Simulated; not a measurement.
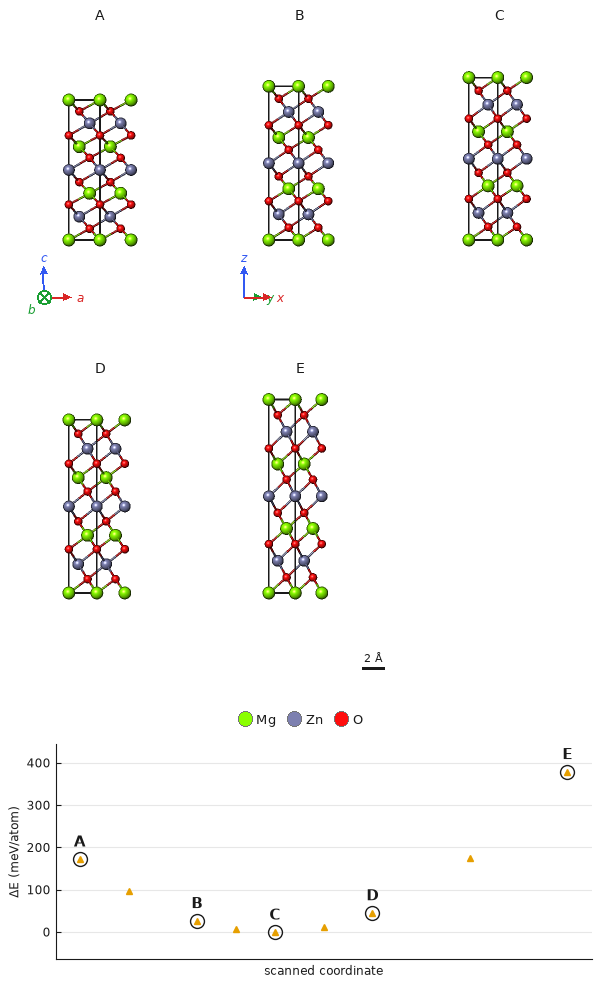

A scan of a crystal of MgZnO2 (R-3m) along one coordinate. x, y and z are the Cartesian axes of the input. A ball-and-stick model of the conventional cell (3 times the calculation's cell), repeated 2 × 2 × 1 with one cell outlined, seen along the b axis. Lengths and directions refer to the drawn axes.

Computed with DFT PBEsol, scalar-relativistic, plane waves, PAW. Settings: plane-wave cutoff 420 eV; k-point mesh 12 × 12 × 12; occupations gaussian; smearing width 0.05 eV; no spin polarisation. Energies (free energies at the smearing named) are counted from the cell as listed in its source, which wasn't relaxed.

**Which coordinate changes from frame to frame?**

The ratio of the cell's length along z to its lengths across, counted as 1 for the reference, is changed at fixed volume (a c/a path), with the atoms kept at their fractional coordinates. In the frames the relative ratio is 0.80 (A), 0.92 (B), 1.00 (C), 1.10 (D), 1.30 (E). Of the computed points the lowest is at the relative ratio 1.00, 0 meV/atom. At the ends of the scan the energy is 173 meV/atom (0.80) and 380 meV/atom (1.30). The unrelaxed reference is under a pressure of −6.5 GPa. The distortion keeps the space group R-3m. At the relative ratio 1.30 the cell of the drawing goes a 3.044 → 2.789 Å, b 3.044 → 2.789 Å, c 14.839 → 17.676 Å.

Time and hardware: 9 of the runs behind this (PBEsol single point; inputs of 4 atoms) took 8.6 to 9.8 s of wall time each (median 8.9 s), on one thread (processor not recorded). Launch command: `dft run input.yaml --threads 1 --pin off --max-ram 1228MiB --backend cpu --events-out ev --progress --plain --runs-dir out`. The program was a development build.
